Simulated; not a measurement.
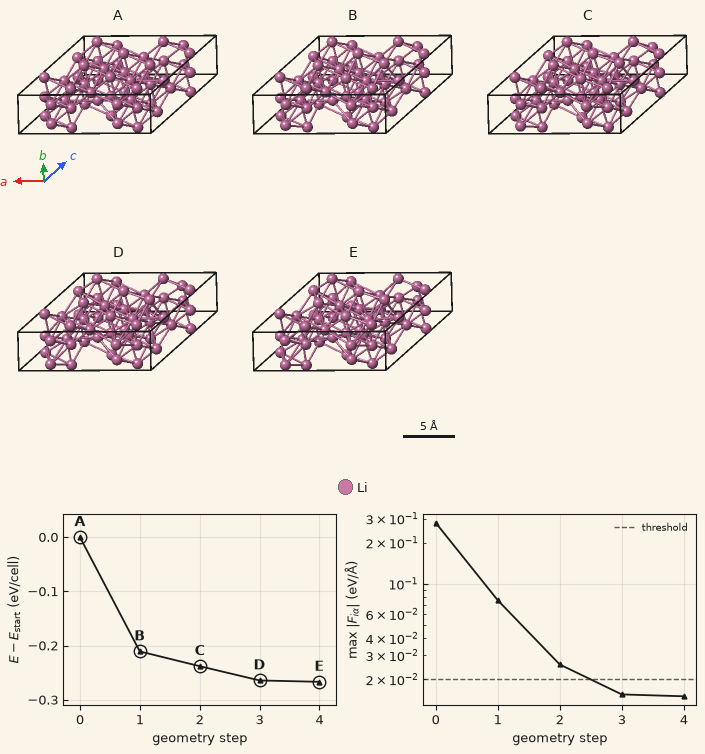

Frames of a relaxation of a defect cell of composition Li (started half-way along a vacancy jump, in the symmetry of that start), marked on the history of the run. The picture is a ball-and-stick view of the conventional cell (2 times the calculation's cell) (origin shifted), seen from a free direction. Lengths and directions refer to the drawn axes.

The calculation used an electronic-structure code, DFT PBE+D3(BJ), scalar-relativistic, plane waves, PAW. (plane-wave cutoff 420 eV; k-point mesh 4 × 4 × 4; occupations gaussian; smearing width 0.1 eV; no spin polarisation; atoms relaxed in a fixed cell; force threshold 0.02 eV/Å; at most 60 steps)

Describe the path.

Answer. The largest moves, 0.46 Å, are those of Li atoms. The cell doesn't change. Some distances before and after: Li–Li 2.954 → 3.324 Å, Li–Li 2.954 → 3.260 Å, Li–Li 2.558 → 2.861 Å, Li–Li 3.302 → 3.044 Å. Among the angles between lasting bonds that change: Li–Li–Li 70.5° → 66.2°, Li–Li–Li 109.5° → 113.8°. After 4 geometry steps the energy has fallen by 0.267 eV per cell of the calculation. The largest force component goes from 0.28 to 0.015 eV/Å. The run took roughly 2.2 core-minutes on a shared host. From step 0 to 1: Li atoms move most (0.19 Å), energy −0.211 eV per cell of the calculation. From step 1 to 2: Li atoms move most (0.08 Å), energy −27.2 meV per cell of the calculation. From step 2 to 3: Li atoms move most (0.16 Å), energy −26.3 meV per cell of the calculation. From step 3 to 4: Li atoms move most (0.07 Å), energy −2.6 meV per cell of the calculation.

Limits of the set-up: the periodic images lie only 7.8 Å apart, so the values are limited by the cell's size.
